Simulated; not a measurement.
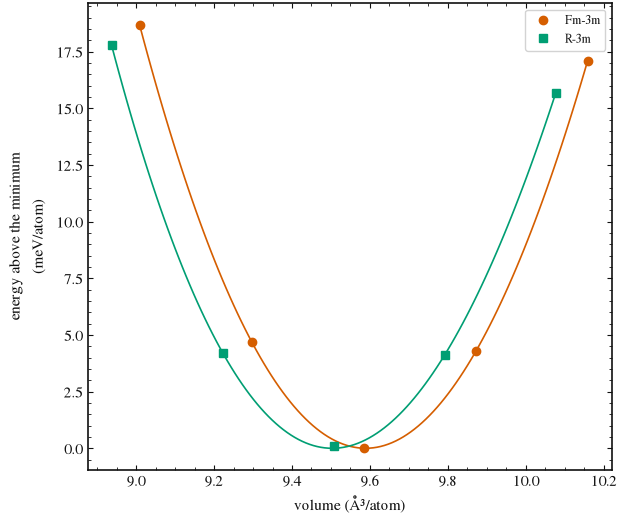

Computed with an electronic-structure code: third-order Birch-Murnaghan fit to density functional energies at scaled volumes of the given relaxed cell, shape and atoms relaxed at each volume (as far as symmetry leaves them free); energies count from the fitted minimum; plane waves with PAW datasets, Γ-centred k mesh. Level: PBE, collinear spin.

wave cutoff 420 eV; occupations Gaussian; smearing width 0.1 eV.

**Figure.** Energy above the minimum against volume, with one curve for each structure, for CoO. Each energy curve has its own zero, so the curves don't rank the structures.

Settings that differ: Fm-3m: k mesh 16×16×16; R-3m: k mesh 18×18×18.

The fitted equilibrium volumes, smallest first, are R-3m 9.503, Fm-3m 9.589 Å³/atom. The fitted bulk moduli, smallest first, are R-3m 156, Fm-3m 167 GPa.

Caveats: another magnetic order may lie lower; pressure derivative unusual (Fm-3m).

Run times: 10 of the runs behind this (inputs of 2 atoms) took 9 s to 5.1 min of wall time each (median 71 s), on one thread of various AMD EPYC, Arm Neoverse and Intel Xeon processors. The hosts were shared, so the times are rough. The program was a development build.
